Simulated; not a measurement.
# Mn3AlC: a scan of the volume

This session on Mn3AlC sets out to follow the energy without spin against volume.

Method: DFT PBE, scalar-relativistic, plane waves, PAW.

## 1. The structure to begin with

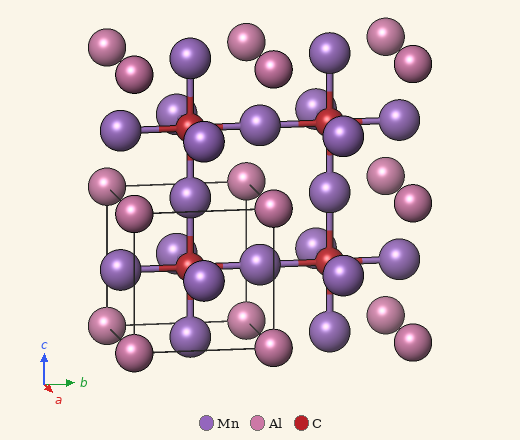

The starting structure, seen slightly off an axis (manganese purple, aluminium pink, carbon red). 1×2×2 cells are drawn. Atoms on the faces are drawn again on the opposite ones.

Structure file:

```
Mn Al C
1.0
     3.96075    0.00000    0.00000
     0.00000    3.96075    0.00000
     0.00000    0.00000    3.96075
Mn Al C
3 1 1
Direct
  0.00000 0.50000 0.50000
  0.50000 0.50000 0.00000
  0.50000 0.00000 0.50000
  0.00000 0.00000 0.00000
  0.50000 0.50000 0.50000
```

Source of the structure: the Materials Project (structure only). It is taken as it stands there.

## 2. The base run, which the others are set against

input.yaml reads:

```yaml
crystal:
  lattice:
    - [3.96074753, 0.0, 0.0]
    - [0.0, 3.96074753, 0.0]
    - [0.0, 0.0, 3.96074753]
  atoms:
    - { symbol: Mn, position: [0.0, 0.5, 0.5], spin: 2.07 }
    - { symbol: Mn, position: [0.5, 0.5, 0.0], spin: 2.07 }
    - { symbol: Mn, position: [0.5, 0.0, 0.5], spin: 2.07 }
    - { symbol: Al, position: [0.0, 0.0, 0.0], spin: -0.16 }
    - { symbol: C, position: [0.5, 0.5, 0.5], spin: -0.2 }
basis:
  ecutwfc: 420
kpoints:
  mp_grid: { grid: [10, 10, 10] }
hamiltonian:
  xc: pbe
scf:
  occupations: { method: gaussian, width: 0.1 }
output:
  forces: true
  stress: true
  eigenvalues: true
  populations: true
  write_density: true
  write_potential: true
  elf: true
  volumetric_format: npy
magnetization:
  spin_polarized: true
```

It was run beforehand and gave: -2497.0989 eV/atom at zero smearing, pressure -15.07 GPa, largest force 0.000 eV/Å, no gap on the mesh, site moments Mn +1.91 (×3), Al -0.15, C -0.19 μB, in 15 SCF cycles and 18 s.

## 3. V/V0 = 0.8, start: no spin polarisation

input.yaml reads:

```yaml
crystal:
  lattice:
    - [3.6768323016, 0.0, 0.0]
    - [0.0, 3.6768323016, 0.0]
    - [0.0, 0.0, 3.6768323016]
  atoms:
    - { symbol: Mn, position: [0.0, 0.5, 0.5] }
    - { symbol: Mn, position: [0.5, 0.5, 0.0] }
    - { symbol: Mn, position: [0.5, 0.0, 0.5] }
    - { symbol: Al, position: [0.0, 0.0, 0.0] }
    - { symbol: C, position: [0.5, 0.5, 0.5] }
basis:
  ecutwfc: 420
kpoints:
  mp_grid: { grid: [10, 10, 10] }
hamiltonian:
  xc: pbe
scf:
  occupations: { method: gaussian, width: 0.1 }
  lower_state_search: "off"
output:
  forces: true
  stress: true
  eigenvalues: true
```

Started as:

```console
> dft run input.yaml --threads 1 --pin off --max-ram 2560MiB --backend cpu --events-out ev --progress --plain --runs-dir out
```

The program printed (excerpt; [...] marks lines left out):

```text
Warning: RAYON_NUM_THREADS=1 ignored (pool sized by the plan → 1); use --threads N
[...]
Pseudopotentials: kind: paw
Pseudopotential: Mn, paw, valence charge 15, recommended cutoff 420 eV (normal), Mn.paw
Pseudopotential: Al, paw, valence charge 3, recommended cutoff 420 eV (normal), Al.paw
Pseudopotential: C, paw, valence charge 4, recommended cutoff 420 eV (normal), C.paw
Functional definition: PBE
[...]
Crystal: 5 atoms, lattice volume = 49.707 Å³
Basis set: ecut = 420 eV, 949 PW (Γ), exchange–correlation on 50×50×50 points (8 copies of the dense FFT grid, shifted against one another)
Bands: 32, of which v1, the nominal top of the filled ones, is band 26 counted from 1 (25 counted from 0)
Symmetry: 48 space group operations
Space group: Pm-3m (ITA 221), of the structure as read, at distance tolerance 3.7e-5 Å
k-points: 56 of 1000
[...]
SCF iter   1: F=—  HF=-12485.254994 eV  |F-HF|=—  |Δ(HF+E_count)|=         —  Δρ=1.46e-2  dr2=3.46e-2  ethr=1.77e-3  ⟨swp⟩=5.2  Hψ=6608  notcnv=0
[...]
SCF iter   7: F=-12485.244323 eV  HF=-12485.244323 eV  |F-HF|=2.09e-9  |Δ(HF+E_count)|=   1.09e-9  Δρ=5.87e-6  dr2=8.33e-9  ethr=1.92e-10  ⟨swp⟩=6.6  Hψ=7699  notcnv=0
[...]
SCF converged after 7 iterations
Free energy (F): -12485.244323 eV
[...]
E sigma→0 (E₀):  -12485.222298 eV
Entropy (-TS):   -0.044051 eV (-8.810 meV/atom)
Fermi energy:    17.357714 eV
[...]
--- Forces (eV/Å), atoms counted from 1 ---
  atom   1  Mn     0.00000000     0.00000000     0.00000000
  atom   2  Mn    -0.00000000    -0.00000000     0.00000000
  atom   3  Mn    -0.00000000    -0.00000000     0.00000000
  atom   4  Al    -0.00000000     0.00000000    -0.00000000
  atom   5  C      0.00000000     0.00000000     0.00000000
[...]
--- Stress (GPa, compression-positive) ---
       22.162152       0.000000       0.000000
        0.000000      22.162152       0.000000
        0.000000       0.000000      22.162152
  P = ⅓ Tr σ = 22.1622 GPa (221.622 kbar)
--- Band table (eV; the first three rows and the last of 56) ---
[...]
```

Run time: 3.1 s. Hardware: 1 thread of INTEL XEON PLATINUM 8581C at 2.10GHz (Emerald Rapids), shared host; peak memory 0.43 GiB.

Result: -2497.0445 eV/atom at zero smearing, pressure 22.16 GPa and no gap on the mesh.

## 4. V/V0 = 0.86, start: no spin polarisation

input.yaml: that of step 3 with these lines changed.

```diff
@@ -2,5 +2,5 @@
   lattice:
-    - [3.6768323016, 0.0, 0.0]
-    - [0.0, 3.6768323016, 0.0]
-    - [0.0, 0.0, 3.6768323016]
+    - [3.7665463011, 0.0, 0.0]
+    - [0.0, 3.7665463011, 0.0]
+    - [0.0, 0.0, 3.7665463011]
   atoms:
```

Started as:

```console
> dft run input.yaml --threads 1 --pin off --max-ram 2560MiB --backend cpu --events-out ev --progress --plain --runs-dir out
```

The program printed (excerpt; [...] marks lines left out):

```text
[...]
SCF converged after 7 iterations
Free energy (F): -12485.503445 eV
[...]
E sigma→0 (E₀):  -12485.479051 eV
Entropy (-TS):   -0.048789 eV (-9.758 meV/atom)
Fermi energy:    15.936432 eV
[...]
--- Forces (eV/Å), atoms counted from 1 ---
  atom   1  Mn     0.00000000    -0.00000000     0.00000000
  atom   2  Mn     0.00000000    -0.00000000     0.00000000
  atom   3  Mn     0.00000000    -0.00000000     0.00000000
  atom   4  Al    -0.00000000     0.00000000    -0.00000000
  atom   5  C      0.00000000    -0.00000000     0.00000000
[...]
--- Stress (GPa, compression-positive) ---
        1.387599       0.000000       0.000000
        0.000000       1.387599       0.000000
        0.000000       0.000000       1.387599
  P = ⅓ Tr σ = 1.3876 GPa (13.876 kbar)
--- Band table (eV; the first three rows and the last of 56) ---
[...]
```

Run time: 3.3 s. Hardware: 1 thread of INTEL XEON PLATINUM 8581C at 2.10GHz (Emerald Rapids), shared host; peak memory 0.43 GiB.

Result: -2497.0958 eV/atom at zero smearing, pressure 1.39 GPa and no gap on the mesh.

## 5. V/V0 = 0.92, start: no spin polarisation

input.yaml: that of step 4 with these lines changed.

```diff
@@ -2,5 +2,5 @@
   lattice:
-    - [3.7665463011, 0.0, 0.0]
-    - [0.0, 3.7665463011, 0.0]
-    - [0.0, 0.0, 3.7665463011]
+    - [3.8521787912, 0.0, 0.0]
+    - [0.0, 3.8521787912, 0.0]
+    - [0.0, 0.0, 3.8521787912]
   atoms:
```

Started as:

```console
> dft run input.yaml --threads 1 --pin off --max-ram 2560MiB --backend cpu --events-out ev --progress --plain --runs-dir out
```

The program printed (excerpt; [...] marks lines left out):

```text
Warning: RAYON_NUM_THREADS=1 ignored (pool sized by the plan → 1); use --threads N
[...]
[... 5 set-up lines as earlier in the session ...]
[...]
Crystal: 5 atoms, lattice volume = 57.164 Å³
Basis set: ecut = 420 eV, 1141 PW (Γ), exchange–correlation on 54×54×54 points (8 copies of the dense FFT grid, shifted against one another)
Bands: 32, of which v1, the nominal top of the filled ones, is band 26 counted from 1 (25 counted from 0)
[... 1 set-up line as earlier in the session ...]
Space group: Pm-3m (ITA 221), of the structure as read, at distance tolerance 3.9e-5 Å
k-points: 56 of 1000
[...]
SCF iter   1: F=—  HF=-12485.364953 eV  |F-HF|=—  |Δ(HF+E_count)|=         —  Δρ=1.28e-2  dr2=2.37e-2  ethr=1.77e-3  ⟨swp⟩=5.4  Hψ=6317  notcnv=0
[...]
SCF iter   7: F=-12485.358134 eV  HF=-12485.358134 eV  |F-HF|=1.22e-9  |Δ(HF+E_count)|=   2.66e-8  Δρ=3.85e-6  dr2=4.64e-9  ethr=1.92e-10  ⟨swp⟩=5.5  Hψ=7479  notcnv=0
[...]
SCF converged after 7 iterations
Free energy (F): -12485.358134 eV
[...]
E sigma→0 (E₀):  -12485.331368 eV
Entropy (-TS):   -0.053532 eV (-10.706 meV/atom)
Fermi energy:    14.690746 eV
[...]
--- Forces (eV/Å), atoms counted from 1 ---
  atom   1  Mn     0.00000000     0.00000000    -0.00000000
  atom   2  Mn     0.00000000     0.00000000     0.00000000
  atom   3  Mn     0.00000000    -0.00000000     0.00000000
  atom   4  Al    -0.00000000    -0.00000000     0.00000000
  atom   5  C      0.00000000    -0.00000000    -0.00000000
[...]
--- Stress (GPa, compression-positive) ---
      -12.994790       0.000000       0.000000
       -0.000000     -12.994790       0.000000
        0.000000       0.000000     -12.994790
  P = ⅓ Tr σ = -12.9948 GPa (-129.948 kbar)
--- Band table (eV; the first three rows and the last of 56) ---
[...]
```

Wall time 3.5 s (1 thread of INTEL XEON PLATINUM 8581C at 2.10GHz (Emerald Rapids), shared host); peak memory 0.43 GiB.

Read-out: -2497.0663 eV/atom at zero smearing, pressure -12.99 GPa and no gap on the mesh.

## 6. V/V0 = 0.96, start: no spin polarisation

input.yaml: that of step 5 with these lines changed.

```diff
@@ -2,5 +2,5 @@
   lattice:
-    - [3.8521787912, 0.0, 0.0]
-    - [0.0, 3.8521787912, 0.0]
-    - [0.0, 0.0, 3.8521787912]
+    - [3.9072173527, 0.0, 0.0]
+    - [0.0, 3.9072173527, 0.0]
+    - [0.0, 0.0, 3.9072173527]
   atoms:
```

Started as:

```console
> dft run input.yaml --threads 1 --pin off --max-ram 2560MiB --backend cpu --events-out ev --progress --plain --runs-dir out
```

The program printed (excerpt; [...] marks lines left out):

```text
Warning: RAYON_NUM_THREADS=1 ignored (pool sized by the plan → 1); use --threads N
[...]
[... 5 set-up lines as earlier in the session ...]
[...]
Crystal: 5 atoms, lattice volume = 59.649 Å³
Basis set: ecut = 420 eV, 1189 PW (Γ), exchange–correlation on 54×54×54 points (8 copies of the dense FFT grid, shifted against one another)
Bands: 32, of which v1, the nominal top of the filled ones, is band 26 counted from 1 (25 counted from 0)
[... 2 set-up lines as earlier in the session ...]
k-points: 56 of 1000
[...]
SCF iter   1: F=—  HF=-12485.105753 eV  |F-HF|=—  |Δ(HF+E_count)|=         —  Δρ=1.23e-2  dr2=2.13e-2  ethr=1.77e-3  ⟨swp⟩=5.3  Hψ=6257  notcnv=0
[...]
SCF iter   7: F=-12485.099849 eV  HF=-12485.099849 eV  |F-HF|=3.14e-9  |Δ(HF+E_count)|=   3.66e-8  Δρ=4.46e-6  dr2=8.78e-9  ethr=1.92e-10  ⟨swp⟩=5.4  Hψ=7313  notcnv=0
[...]
SCF converged after 7 iterations
Free energy (F): -12485.099849 eV
[...]
E sigma→0 (E₀):  -12485.071491 eV
Entropy (-TS):   -0.056717 eV (-11.343 meV/atom)
Fermi energy:    13.942302 eV
[...]
--- Forces (eV/Å), atoms counted from 1 ---
  atom   1  Mn     0.00000000    -0.00000000     0.00000000
  atom   2  Mn     0.00000000    -0.00000000     0.00000000
  atom   3  Mn     0.00000000    -0.00000000     0.00000000
  atom   4  Al    -0.00000000     0.00000000     0.00000000
  atom   5  C      0.00000000     0.00000000     0.00000000
[...]
--- Stress (GPa, compression-positive) ---
      -20.014840       0.000000       0.000000
        0.000000     -20.014840       0.000000
        0.000000       0.000000     -20.014840
  P = ⅓ Tr σ = -20.0148 GPa (-200.148 kbar)
--- Band table (eV; the first three rows and the last of 56) ---
[...]
```

Wall time 3.6 s (1 thread of INTEL XEON PLATINUM 8581C at 2.10GHz (Emerald Rapids), shared host); peak memory 0.43 GiB.

Read-out: -2497.0143 eV/atom at zero smearing, pressure -20.01 GPa and no gap on the mesh.

## 7. V/V0 = 1.04, start: no spin polarisation

input.yaml: that of step 6 with these lines changed.

```diff
@@ -2,5 +2,5 @@
   lattice:
-    - [3.9072173527, 0.0, 0.0]
-    - [0.0, 3.9072173527, 0.0]
-    - [0.0, 0.0, 3.9072173527]
+    - [4.0128686062, 0.0, 0.0]
+    - [0.0, 4.0128686062, 0.0]
+    - [0.0, 0.0, 4.0128686062]
   atoms:
```

Started as:

```console
> dft run input.yaml --threads 1 --pin off --max-ram 2560MiB --backend cpu --events-out ev --progress --plain --runs-dir out
```

The program printed (excerpt; [...] marks lines left out):

```text
Warning: RAYON_NUM_THREADS=1 ignored (pool sized by the plan → 1); use --threads N
[...]
[... 5 set-up lines as earlier in the session ...]
[...]
Crystal: 5 atoms, lattice volume = 64.620 Å³
Basis set: ecut = 420 eV, 1237 PW (Γ), exchange–correlation on 54×54×54 points (8 copies of the dense FFT grid, shifted against one another)
Bands: 32, of which v1, the nominal top of the filled ones, is band 26 counted from 1 (25 counted from 0)
[... 1 set-up line as earlier in the session ...]
Space group: Pm-3m (ITA 221), of the structure as read, at distance tolerance 4.0e-5 Å
k-points: 56 of 1000
[...]
SCF iter   1: F=—  HF=-12484.320725 eV  |F-HF|=—  |Δ(HF+E_count)|=         —  Δρ=1.18e-2  dr2=1.99e-2  ethr=1.77e-3  ⟨swp⟩=5.3  Hψ=6127  notcnv=0
[...]
SCF iter   7: F=-12484.315799 eV  HF=-12484.315799 eV  |F-HF|=1.02e-8  |Δ(HF+E_count)|=   5.53e-8  Δρ=5.22e-6  dr2=1.64e-8  ethr=1.92e-10  ⟨swp⟩=5.5  Hψ=7098  notcnv=0
[...]
SCF converged after 7 iterations
Free energy (F): -12484.315799 eV
[...]
E sigma→0 (E₀):  -12484.284212 eV
Entropy (-TS):   -0.063175 eV (-12.635 meV/atom)
Fermi energy:    12.609688 eV
[...]
--- Forces (eV/Å), atoms counted from 1 ---
  atom   1  Mn     0.00000000     0.00000000    -0.00000000
  atom   2  Mn     0.00000000    -0.00000000     0.00000000
  atom   3  Mn     0.00000000    -0.00000000    -0.00000000
  atom   4  Al    -0.00000000     0.00000000     0.00000000
  atom   5  C      0.00000000    -0.00000000     0.00000000
[...]
--- Stress (GPa, compression-positive) ---
      -29.697529       0.000000       0.000000
       -0.000000     -29.697529       0.000000
        0.000000       0.000000     -29.697529
  P = ⅓ Tr σ = -29.6975 GPa (-296.975 kbar)
--- Band table (eV; the first three rows and the last of 56) ---
[...]
```

Run time: 3.3 s. Hardware: 1 thread of INTEL XEON PLATINUM 8581C at 2.10GHz (Emerald Rapids), shared host; peak memory 0.45 GiB.

Result: -2496.8568 eV/atom at zero smearing, pressure -29.70 GPa and no gap on the mesh.

## 8. V/V0 = 1.1, start: no spin polarisation

input.yaml: that of step 7 with these lines changed.

```diff
@@ -2,5 +2,5 @@
   lattice:
-    - [4.0128686062, 0.0, 0.0]
-    - [0.0, 4.0128686062, 0.0]
-    - [0.0, 0.0, 4.0128686062]
+    - [4.0886009176, 0.0, 0.0]
+    - [0.0, 4.0886009176, 0.0]
+    - [0.0, 0.0, 4.0886009176]
   atoms:
```

Started as:

```console
> dft run input.yaml --threads 1 --pin off --max-ram 2560MiB --backend cpu --events-out ev --progress --plain --runs-dir out
```

The program printed (excerpt; [...] marks lines left out):

```text
Warning: RAYON_NUM_THREADS=1 ignored (pool sized by the plan → 1); use --threads N
[...]
[... 5 set-up lines as earlier in the session ...]
[...]
Crystal: 5 atoms, lattice volume = 68.348 Å³
Basis set: ecut = 420 eV, 1357 PW (Γ), exchange–correlation on 60×60×60 points (8 copies of the dense FFT grid, shifted against one another)
Bands: 32, of which v1, the nominal top of the filled ones, is band 26 counted from 1 (25 counted from 0)
[... 1 set-up line as earlier in the session ...]
Space group: Pm-3m (ITA 221), of the structure as read, at distance tolerance 4.1e-5 Å
k-points: 56 of 1000
[...]
SCF iter   1: F=—  HF=-12483.572392 eV  |F-HF|=—  |Δ(HF+E_count)|=         —  Δρ=1.12e-2  dr2=1.84e-2  ethr=1.77e-3  ⟨swp⟩=5.2  Hψ=6038  notcnv=0
[...]
SCF iter   7: F=-12483.568374 eV  HF=-12483.568374 eV  |F-HF|=1.41e-8  |Δ(HF+E_count)|=   5.62e-8  Δρ=5.14e-6  dr2=1.90e-8  ethr=1.92e-10  ⟨swp⟩=5.0  Hψ=7071  notcnv=0
[...]
SCF converged after 7 iterations
Free energy (F): -12483.568374 eV
[...]
E sigma→0 (E₀):  -12483.534321 eV
Entropy (-TS):   -0.068105 eV (-13.621 meV/atom)
Fermi energy:    11.731491 eV
[...]
--- Forces (eV/Å), atoms counted from 1 ---
  atom   1  Mn     0.00000000    -0.00000000     0.00000000
  atom   2  Mn    -0.00000000     0.00000000    -0.00000000
  atom   3  Mn     0.00000000    -0.00000000     0.00000000
  atom   4  Al    -0.00000000    -0.00000000     0.00000000
  atom   5  C      0.00000000    -0.00000000    -0.00000000
[...]
--- Stress (GPa, compression-positive) ---
      -34.231528       0.000000       0.000000
        0.000000     -34.231528       0.000000
        0.000000       0.000000     -34.231528
  P = ⅓ Tr σ = -34.2315 GPa (-342.315 kbar)
--- Band table (eV; the first three rows and the last of 56) ---
[...]
```

Wall time 3.7 s (1 thread of INTEL XEON PLATINUM 8581C at 2.10GHz (Emerald Rapids), shared host); peak memory 0.46 GiB.

This run gives -2496.7069 eV/atom at zero smearing, pressure -34.23 GPa and no gap on the mesh.

## 9. V/V0 = 1.18, start: no spin polarisation

input.yaml: that of step 8 with these lines changed.

```diff
@@ -2,5 +2,5 @@
   lattice:
-    - [4.0886009176, 0.0, 0.0]
-    - [0.0, 4.0886009176, 0.0]
-    - [0.0, 0.0, 4.0886009176]
+    - [4.1854082801, 0.0, 0.0]
+    - [0.0, 4.1854082801, 0.0]
+    - [0.0, 0.0, 4.1854082801]
   atoms:
@@ -24 +24,5 @@
   eigenvalues: true
+  write_density: true
+  write_potential: true
+  elf: true
+  volumetric_format: npy
```

Started as:

```console
> dft run input.yaml --threads 1 --pin off --max-ram 2560MiB --backend cpu --events-out ev --progress --plain --runs-dir out
```

The program printed (excerpt; [...] marks lines left out):

```text
[...]
SCF converged after 7 iterations
Free energy (F): -12482.444306 eV
[...]
E sigma→0 (E₀):  -12482.406911 eV
Entropy (-TS):   -0.074790 eV (-14.958 meV/atom)
Fermi energy:    10.693461 eV
[...]
--- Forces (eV/Å), atoms counted from 1 ---
  atom   1  Mn     0.00000000     0.00000000    -0.00000000
  atom   2  Mn     0.00000000     0.00000000     0.00000000
  atom   3  Mn     0.00000000    -0.00000000     0.00000000
  atom   4  Al    -0.00000000    -0.00000000     0.00000000
  atom   5  C      0.00000000    -0.00000000     0.00000000
[...]
--- Stress (GPa, compression-positive) ---
      -37.846367       0.000000      -0.000000
       -0.000000     -37.846367       0.000000
        0.000000       0.000000     -37.846367
  P = ⅓ Tr σ = -37.8464 GPa (-378.464 kbar)
--- Band table (eV; the first three rows and the last of 56) ---
[...]
```

Wall time 5.6 s (1 thread of INTEL XEON PLATINUM 8581C at 2.10GHz (Emerald Rapids), shared host); peak memory 0.46 GiB.

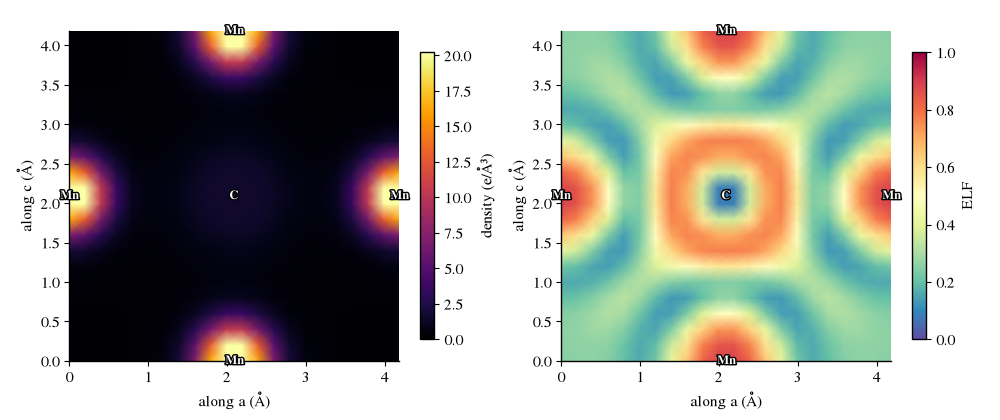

Density (left) and ELF (right) in a lattice plane of the grid's cell (edges 4.19 and 4.19 Å, at 0.500 of the third edge), which holds Mn and C. Only atoms in the plane are labelled; the density scale stops at 20.22 e/Å³. Both are smooth fields of the valence electrons: close to the nuclei they are not physical.

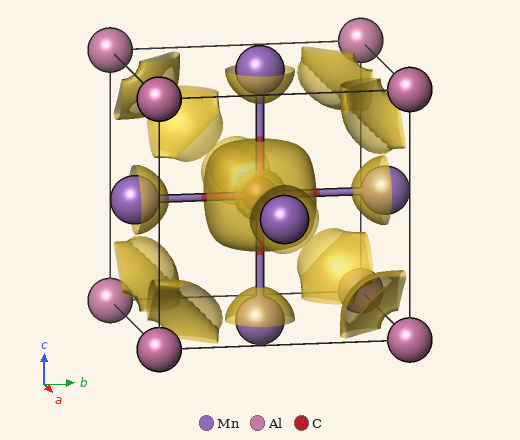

Surface of ELF = 0.57, drawn in one cell.

Maxima of ELF outside the ion cores: 0.77 in the shell around C, 0.7 Å from C; 0.63 beside Al, off the lines to its neighbours, 1.0 Å from Al.

Result: -2496.4814 eV/atom at zero smearing, pressure -37.85 GPa and no gap on the mesh.

## 10. Summary: the volume

The cell is scaled evenly at fixed fractional positions; V0 is the volume of the base cell. Start: no spin polarisation.

```csv
V/V0,energy above the lowest (meV/atom),pressure (GPa)
0.80,51.4,22.2
0.86,0.00,1.4
0.92,29.5,-13.0
0.96,81.5,-20.0
1.00,153,-25.5
1.04,239,-29.7
1.10,389,-34.2
1.18,614,-37.8
```

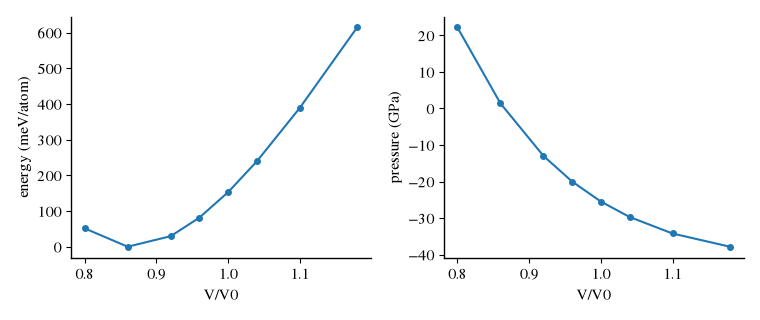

Energy above the lowest point and pressure against volume.

## 11. Results

| quantity | value |
| --- | --- |
| lowest point, start “no spin polarisation” | V/V0 = 0.86 |

In words: For the start “no spin polarisation” the lowest point lies at V/V0 = 0.86. The pressure passes through zero near V/V0 = 0.866, about 10.76 Å³/atom. The base cell is magnetic, so this curve without spin is not the ground state's. The listed cell is far from this method's equilibrium (-15.1 GPa, forces up to 0.00 eV/Å), so its values are not those of the relaxed crystal. Spin polarisation is off in the runs that give these values; a magnetic solution could lie lower.
